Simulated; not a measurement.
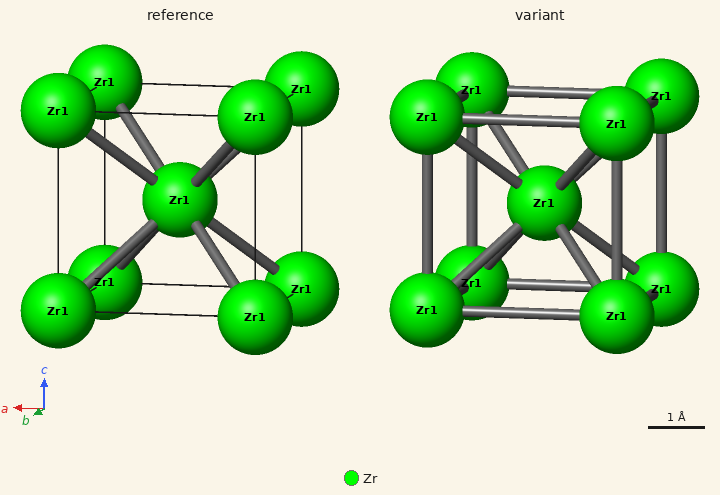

Left: a symmetric starting cell of Zr. Right: the same structure after one change, at the same scale. Style: ball-and-stick. Shown: the conventional cell (2 times the calculation's cell), from a free direction. Lengths and directions refer to the drawn axes.

Method: DFT PBEsol, scalar-relativistic, plane waves, PAW. Settings: plane-wave cutoff 420 eV; k-point mesh 16 × 16 × 16; occupations gaussian; smearing width 0.1 eV; no spin polarisation.

> Which change leads from the left to the right?

All lengths are scaled by −3.7 % (volume −10.6 %), the atoms keeping their fractional coordinates. No relaxation follows. The starting cell wasn't computed here and needn't be at equilibrium, so the pressure needn't be due to the change alone.

> What does the change do?

The pressure is 2.8 GPa (not all of it need come from the change, since the unchanged cell can be under pressure at this level too). All forces vanish by symmetry. Near-neighbour distances before and after: Zr–Zr 3.620 → 3.487 Å, Zr–Zr 3.135 → 3.020 Å. The space group stays Im-3m (No. 229).

Time and hardware: the PBEsol single point behind this needed 4.2 s of wall time on one thread (processor not recorded). Command: `dft run input.yaml --threads 1 --pin off --max-ram 1331MiB --backend cpu --events-out ev --progress --plain --runs-dir out`. The program was a development build.
